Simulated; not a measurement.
## Electronic structure of KF in real space

```
CELL_PARAMETERS angstrom
0.00000 0.00000 -4.60791
0.00000 5.42107 0.00000
5.80055 0.00000 0.00000
ATOMIC_POSITIONS crystal
K 0.50000 0.00000 0.50000
K 0.50000 0.50000 0.00000
K 0.00000 0.00000 0.00000
K 0.00000 0.50000 0.50000
F 0.50000 0.00000 0.00000
F 0.50000 0.50000 0.50000
F 0.00000 0.00000 0.50000
F 0.00000 0.50000 0.00000
```

Space group Fmmm; changed on purpose from its base cell (normal strain along x +0.0700, normal strain along z -0.1500); computed pressure about 8 GPa in this cell.

The calculation used DFT PBE, scalar-relativistic, plane waves, PAW.

In a PAW calculation such maps are meaningful between the atoms, not at the nuclei.

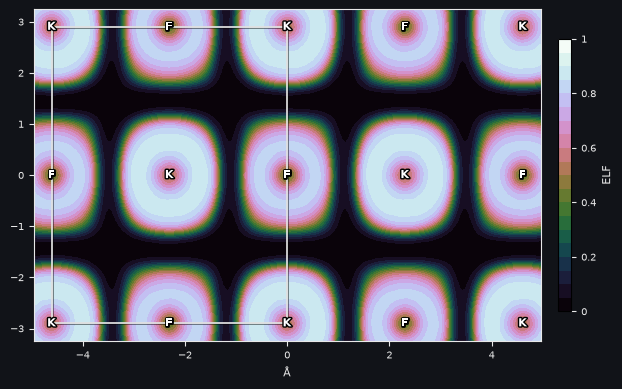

Figure 1. ELF on the (010) plane of the conventional cell.

**What does the map show?**

Atoms in the plane: K and F.
K–F (2.30 Å): the ELF is about 0.10 at the midpoint; a largely ionic contact.
The features right at K lie inside the PAW spheres, where the map follows smoothed inner orbitals and isn't to be read closely.

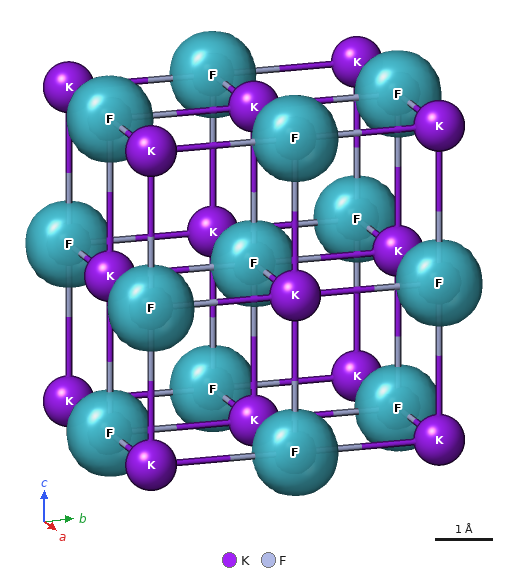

Figure 2. Isosurface of the electron localisation function at 0.75 (cyan), seen slightly off an axis. Core shells and regions of very low density are left out. Sticks mark near contacts.

**What do the ELF domains correspond to?**

At this value the surface marks out four regions wrapped around F (the valence shell of each), counted in one cell of 8 atoms. Regions shared between cells count once.

**Does the calculation give a band gap?**

It is gapped, with a Kohn–Sham gap of 5.7 eV at the computed k-points, an upper bound to the gap of this method.

The PBE single point behind this (2 atoms in its input) took 1.8 s on one thread of Intel Xeon 6975P-C (Granite Rapids), with a peak memory of 0.4 GiB. Command: `dft run input.yaml --threads 1 --pin off --max-ram 2048MiB --backend cpu --events-out ev --progress --plain --runs-dir out`. The host was shared, so the time is rough. The program was a development build.
